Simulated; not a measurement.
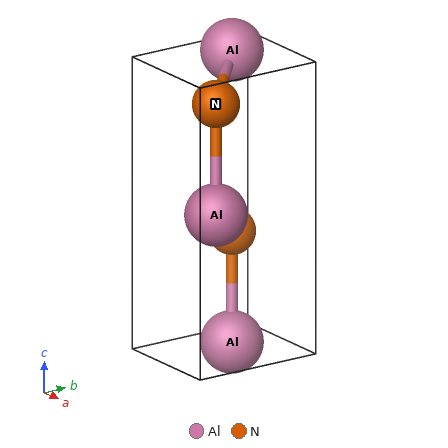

System: AlN, space group P6_3mc (No. 186). The picture shows the cell.

Starting cell:
```xyz
4
Lattice="3.1130 0.0000 0.0000 -1.5565 2.6959 0.0000 0.0000 0.0000 4.9810" Properties=species:S:1:pos:R:3 pbc="T T T"
Al    1.5565    0.8986    2.4905
Al    0.0000    1.7973    0.0000
N     1.5565    0.8986    4.3833
N     0.0000    1.7973    1.8928
```

How it was computed, with an electronic-structure code: Born effective charges by linear response at the zone centre, in units of the proton charge, Cartesian axes of the given cell; plane-wave DFT, no spin polarisation. Level: LDA.

k mesh 7×7×5; occupations fixed; potentials built-in PAW; wave cutoff 420 eV; density cutoff 1680 eV; program settings xc grid level 2, xc grid task dfpt_response.

Predict the mean Born effective charge of each atom. The cases: Al 1; Al 2; N 1; N 2.

All are equal in size, 2.58 e, and the charges add up to 0.00 e. Al 1, Al 2, N 1 and N 2 are equally anisotropic; for Al 1: its diagonal components run from 2.53 to 2.68 e.

```
atom  mean Born effective charge (e)  Born charge xx (e)  Born charge zz (e)
Al 1                            2.58               2.531               2.683
Al 2                            2.58               2.531               2.683
 N 1                           -2.58              -2.531              -2.683
 N 2                           -2.58              -2.531              -2.683
```

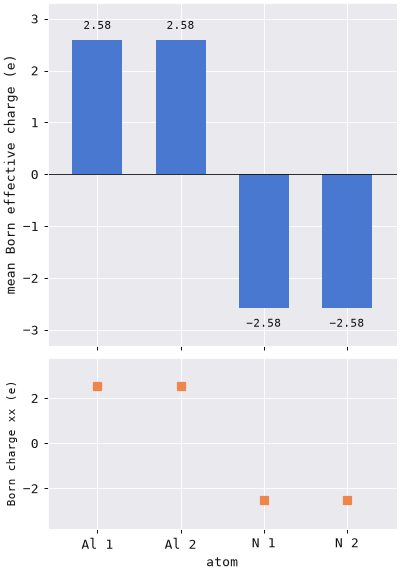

The LDA phonon run behind this took 83 s on 2 threads of Intel Xeon at 2.5 GHz (Skylake/Cascade Lake), with a peak memory of 0.49 GiB. Command: `dft run input.yaml --threads 2 --pin off --max-ram 5632MiB --backend cpu --events-out ev --progress --plain --runs-dir out`. The host was shared with other jobs. The program was a development build.
